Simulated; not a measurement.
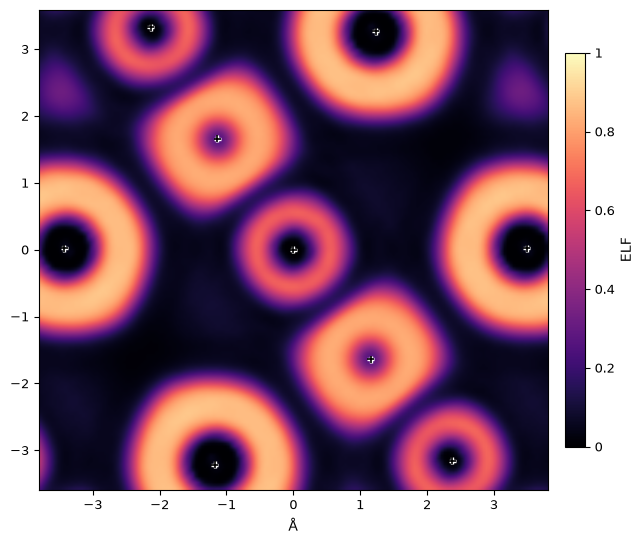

The electron localisation function on a plane through atoms (crosses mark nuclei in the plane).

All numbers below come from DFT PBEsol, scalar-relativistic, plane waves, PAW.

Candidates:
A. Ba6Ti6O17 (cell with a defect), a = 6.92 Å, b = 6.92 Å, c = 8.95 Å, α = 74.90°, β = 74.90°, γ = 69.66°. Spin-polarised.
B. Cd15Te16 (cell charge −2, with a compensating background) (cell with a defect), a = 11.24 Å, b = 11.24 Å, c = 11.24 Å, α = 109.47°, β = 109.47°, γ = 109.47°. The program warned that a starting moment wasn't kept; spin-polarised, but the moments vanished.
C. Si7PO16 (cell charge +1, with a compensating background) (cell with a defect), a = 7.05 Å, b = 7.05 Å, c = 7.34 Å, α = 90.00°, β = 90.00°, γ = 90.00°. 

Question: Which system is this?

Answer: Candidate A: Ba6Ti6O17 on the (001) plane of the calculation cell, which holds Ba, Ti and O. Ti–O (1.96 Å): the ELF peaks at about 0.80 in the valence shell of O, 0.6 Å from its nucleus, and is about 0.20 at the midpoint (no shared electron pair shows on this line).

Timing: 3 timed runs behind this (PBEsol relaxation; inputs of 24 to 31 atoms) took 5.2 s to 6 min of wall time each, on 8 threads of Arm Neoverse V1 or Arm Neoverse V2. Launch command: `dft run input.yaml --threads 8 --pin off --max-ram 16384MiB --backend cpu --events-out ev --progress --plain --runs-dir out`. The hosts were shared, and the program was a development build.
